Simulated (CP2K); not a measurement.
System: CaF₂, space group Fm-3m (No. 225).

Starting cell:
```xyz
3
Lattice="3.8622 0.0000 0.0000 1.9311 3.3448 0.0000 1.9311 1.1149 3.1535" Properties=species:S:1:pos:R:3 pbc="T T T"
Ca    0.0000    0.0000    0.0000
F     5.7933    3.3448    2.3651
F     1.9311    1.1149    0.7884
```

Calculation (CP2K 2026.2): DFT in Gaussian orbitals with a plane-wave density, no spin polarisation; energies at scaled volumes of the given cell, shape and fractions fixed, counted from the fit's minimum, third-order Birch-Murnaghan fit. Level: PBEsol.

- k mesh: 8×8×8
- occupations: Fermi–Dirac
- smearing width: 0.05 eV
- potentials: GTH PBE with UZH TZVP basis
- density cutoff: 10200 eV
- program settings: ngrids 4, basis sets Ca TZVP-MOLOPT-PBE-GTH-q10, basis sets F TZVP-MOLOPT-PBE-GTH-q7, cutoff ry 750 Ry, rel cutoff ry 60 Ry

Describe the result: the energy and pressure against volume. The volume takes the values 12.76, 13.04, 13.31, 13.58, 13.85, 14.12, 14.39 Å³/atom.

A third-order Birch–Murnaghan fit gives V0 = 13.45 Å³/atom, B0 = 87.4 GPa. The energy is 10.81 meV/atom at volume 12.76 Å³/atom and 15.13 meV/atom at 14.39 Å³/atom; the lowest computed point is at volume 13.58 Å³/atom (0.02 meV/atom). The pressure falls from 5.17 GPa at volume 12.76 Å³/atom to −4.74 GPa at 14.39 Å³/atom, and changes sign near 13.48 Å³/atom.

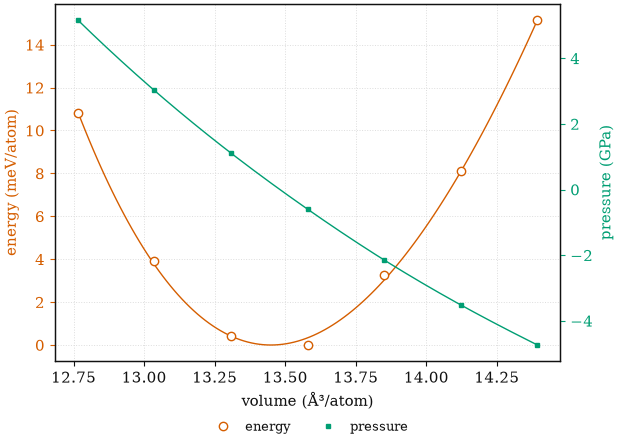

Run time: the PBEsol equation of state behind this (3 atoms in its input) took 8.4 min (wall time) on one thread of Intel Xeon Platinum 8259CL (Skylake/Cascade Lake). The host was shared with other jobs, which can slow a run.
